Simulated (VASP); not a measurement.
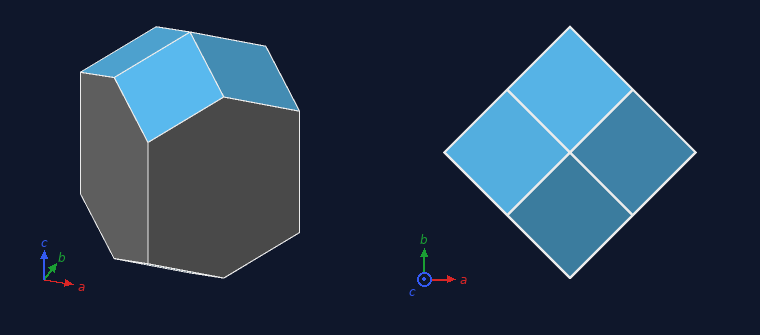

Two views of one computed crystal shape (BFDH rule; symmetry-equivalent faces share a colour; the right view looks down the c axis). A face and its opposite count as equivalent. Forms under 0.4 % of the area are left out.

Q: Which crystal system and Laue class does the shape show?

A: Tetragonal, Laue class 4/mmm. A BFDH shape is always centrosymmetric and shows few forms, so it can't tell the point group within that class, and the other Laue class of the same system could look alike. It was computed for TaO2 in P4_2/mnm, with forms {110} and {101}.

Origin: a cell listed in the Materials Project, as set up for an electronic-structure calculation.

The PBE single point behind this (6 atoms in its input) needed 54 s of wall time on one MPI rank of Intel Xeon Platinum 8559C (Emerald Rapids). The command was `mpirun -np 1 vasp_std > vasp.out`. The host was shared with other jobs.
